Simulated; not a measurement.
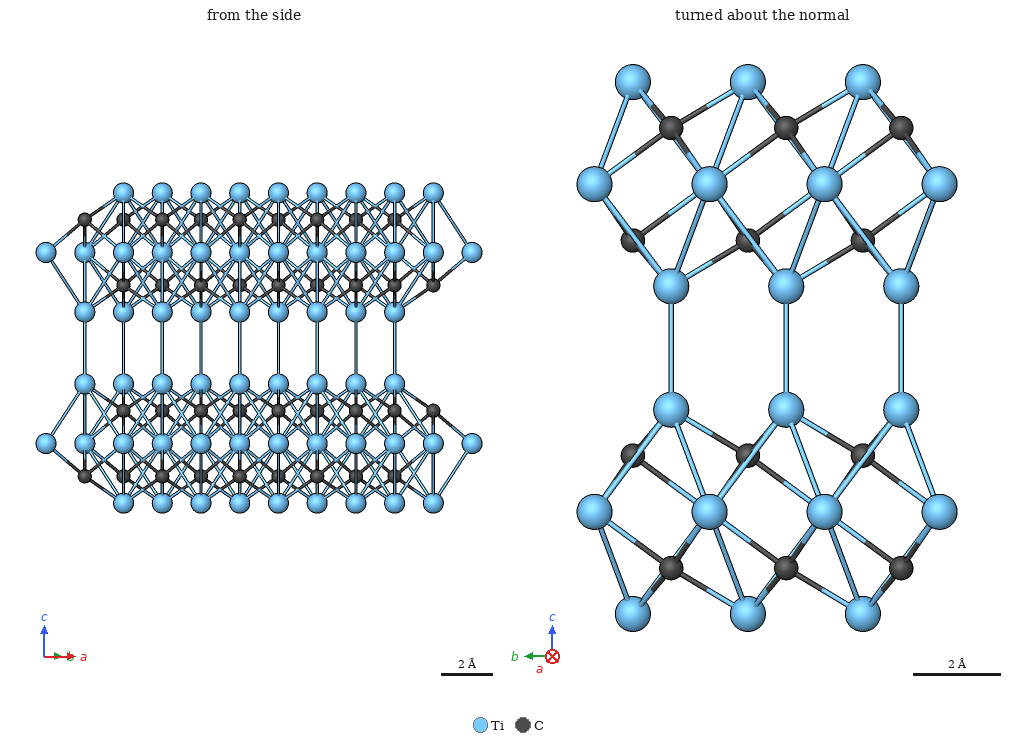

A ball-and-stick picture of a periodic slab, seen from the side and turned about the normal. The surface normal points up in side views; the vacuum is left out. 4×3 cells are drawn in the plane, with atoms at the edges repeated.

The cell holds 6 Ti, 4 C.

### Which species face the vacuum on either side?

The top face ends in Ti, the bottom face in Ti. The two faces are alike.

### How thick is it?

About 12 Å from the lowest to the highest atom.

### What is the stacking of atomic planes, top to bottom?

Ten planes: Ti / C / Ti / C / Ti / Ti / C / Ti / C / Ti.

Its origin is a structure listed in the Materials Project. The crystal was then opened or pressed together across a cut. It went into a calculation with the program.

Time and hardware: the r2SCAN single point behind this (10 atoms in its input) took 86 s on 2 threads of Intel Xeon at 2.5 GHz (Skylake/Cascade Lake), with a peak memory of 0.93 GiB. The host was shared, and the program was a development build.
